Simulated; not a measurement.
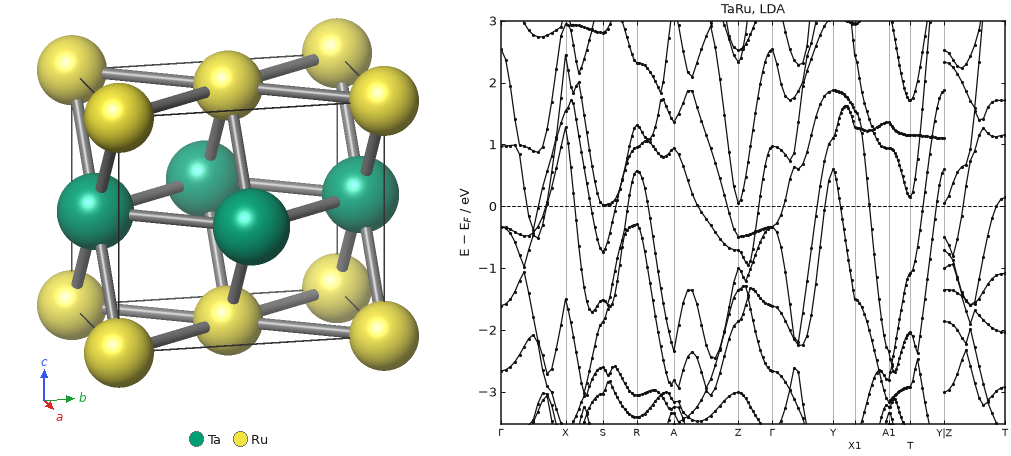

Band structure, beside the structure. Energies are counted from the Fermi level.

Structure: TaRu, space group Cmmm, 2 atoms in the primitive cell; a = 2.87 Å, b = 2.87 Å, c = 4.16 Å, α = 90.00°, β = 90.00°, γ = 109.53°.

Computed with an electronic-structure code: LDA, built-in PAW, no spin polarisation, no spin-orbit coupling, 10×10×7 k mesh, 420 eV cutoff, Fermi-Dirac smearing of 0.05 eV.

Q: Is there a gap at the Fermi level?

A: A metal: 4 bands cross the Fermi level along this path.

Q: On which lines of the path do bands cross the Fermi level?

A: Bands cross the Fermi level on Γ–X, X–S, S–R, R–A, A–Z, Z–Γ, Γ–Y, Y–X1, X1–A1, T–Y and Z–T, and not on A1–T.

Q: Which levels at X1 lie nearest to the Fermi level?

A: At X1 the nearest levels lie 1.50 eV below and 1.28 eV above the Fermi level.

Spin-orbit coupling is left out, which matters for Ta. The PAW data sets were made with another functional. The cell is at −14 GPa in this functional. The cell comes from a database of computed structures, and whether it is the stable form of this composition wasn't checked. In reduced coordinates of the cell that was run, X is (0.375, 0.375, 0), S is (0, 0.5, 0), R is (0, 0.5, 0.5), A is (0.375, 0.375, 0.5), Z is (0, 0, 0.5), Y is (−0.5, 0.5, 0), X1 is (−0.375, 0.625, 0), A1 is (−0.375, 0.625, 0.5) and T is (−0.5, 0.5, 0.5).

Run time: the LDA band structure behind this (2 atoms in its input) needed 4 s of wall time on 2 threads of Arm Neoverse V2, with a peak memory of 0.39 GiB. The command was `dft run input.yaml --threads 2 --pin off --max-ram 5632MiB --backend cpu --events-out ev --progress --plain --runs-dir out`. The host was shared, and the program was a development build.
